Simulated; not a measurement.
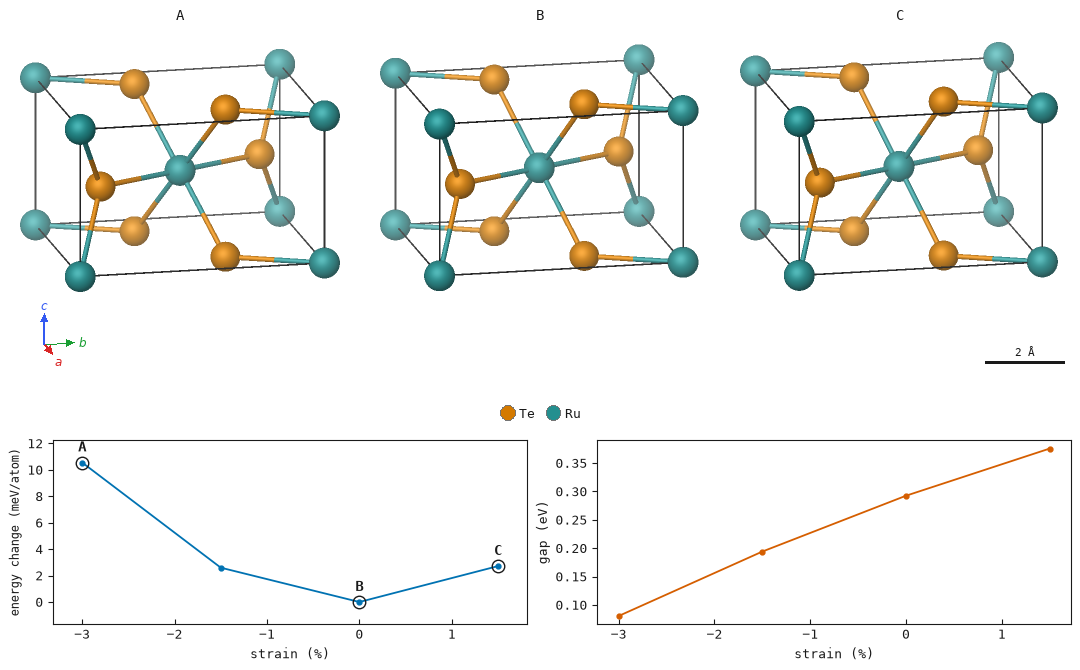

Members of a series of calculations on a crystal of Te2Ru (set up in Pnnm), marked on the first curve. A ball-and-stick model of the cell of the calculation, seen slightly off an axis.

All numbers below come from DFT LDA, scalar-relativistic, plane waves, PAW. (plane-wave cutoff 420 eV; k-point mesh 8 × 6 × 10; occupations gaussian; smearing width 0.02 eV; no spin polarisation)

Which kind of strain is it, and how does the structure respond?

Uniaxial strain along c; a, b and atoms relaxed. A (strain −3.0 %): energy change 10.6 meV/atom, volume 21.84 Å³ per atom, gap 0.08 eV. B (strain 0.0 %): energy change 0.0 meV/atom, volume 22.11 Å³ per atom, gap 0.29 eV. C (strain 1.5 %): energy change 2.7 meV/atom, volume 22.25 Å³ per atom, gap 0.38 eV. The rest compares A with C. Cell: a 5.315 → 5.198 Å (−2.2 %), b 6.366 → 6.338 Å (−0.4 %), c 3.873 → 4.052 Å (+4.6 %). Volume +1.9 %. Some distances before and after: Ru–Te 2.596 → 2.594 to 2.625 Å.

Wall-clock times with 6 atoms in the input, where recorded: LDA single point, 57 s; LDA cell relaxation (3 runs), 5.8 to 7.2 min each. They ran on one thread of Arm Neoverse V1. Each time covers all that its run computed. The hosts were shared, so the times are rough. The program was a development build.
